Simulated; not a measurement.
Consider TaAlO₄.

```
Ta Al O
1.0
    12.25719    0.00000   -0.00081
     0.00000    3.80913    0.00000
    -1.97893    0.00000    6.20433
Ta Al O
4 4 16
Direct
  0.10549 0.00000 0.23328
  0.60549 0.50000 0.23328
  0.39451 0.50000 0.76672
  0.89451 0.00000 0.76672
  0.20068 0.00000 0.82020
  0.70068 0.50000 0.82020
  0.29932 0.50000 0.17980
  0.79932 0.00000 0.17980
  0.14087 0.00000 0.52519
  0.64087 0.50000 0.52519
  0.35913 0.50000 0.47481
  0.85913 0.00000 0.47481
  0.26186 0.00000 0.14195
  0.76186 0.50000 0.14195
  0.23814 0.50000 0.85805
  0.73814 0.00000 0.85805
  0.05712 0.00000 0.86369
  0.55712 0.50000 0.86369
  0.44288 0.50000 0.13631
  0.94288 0.00000 0.13631
  0.14152 0.50000 0.20367
  0.64152 0.00000 0.20367
  0.35848 0.00000 0.79633
  0.85848 0.50000 0.79633
```

Space group C2/m; a structure taken from a database or generated by program, which may or may not match a known phase.

These are results of DFT PBE, scalar-relativistic, plane waves, PAW, not measurements.

> Predict the valence pseudo-density and electron localisation function between the atoms.

Ta–O (1.82 Å): ρ is about 1.4 e/Å³ halfway; the ELF peaks at about 0.80 in the valence shell of O, 0.5 Å from its nucleus, and drops to about 0.25 between the two atoms: no shared electron pair shows on this line.
Al–O (1.87 Å): the density is about 0.62 e/Å³ at the midpoint; the ELF peaks at about 0.90 in the valence shell of O, 0.6 Å from its nucleus, and is about 0.80 at the midpoint.
Ta–O (1.90 Å): ρ at the midpoint is about 1.1 e/Å³; the ELF peaks at about 0.80 in the valence shell of O, 0.6 Å from its nucleus, and drops to about 0.25 between the two atoms (no shared electron pair shows on this line).
Al–O (1.99 Å): the density is about 0.48 e/Å³ at the midpoint; the ELF peaks at about 0.85 in the valence shell of O, 0.7 Å from its nucleus, and is about 0.75 at the midpoint.

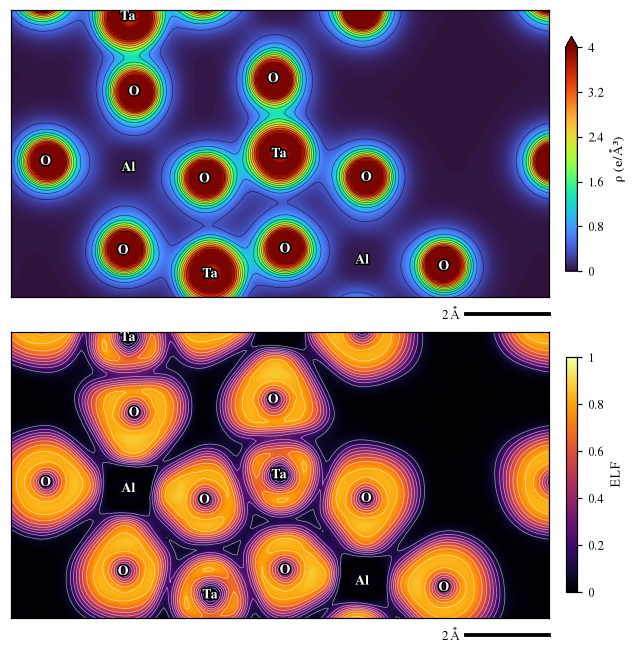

Computed valence pseudo-density and electron localisation function on the (010) plane of the conventional cell, in this order. 

Core electrons are frozen (PAW), and the valence fields are smoothed inside the atomic spheres.

Time and hardware: the PBE cell relaxation behind this (12 atoms in its input) took 53 s of wall time on one thread of Intel Xeon 6975P-C (Granite Rapids), with a peak memory of 0.61 GiB. Command: `dft run input.yaml --threads 1 --pin off --max-ram 2560MiB --backend cpu --events-out ev --progress --plain --runs-dir out`. The host was shared, and the program was a development build.
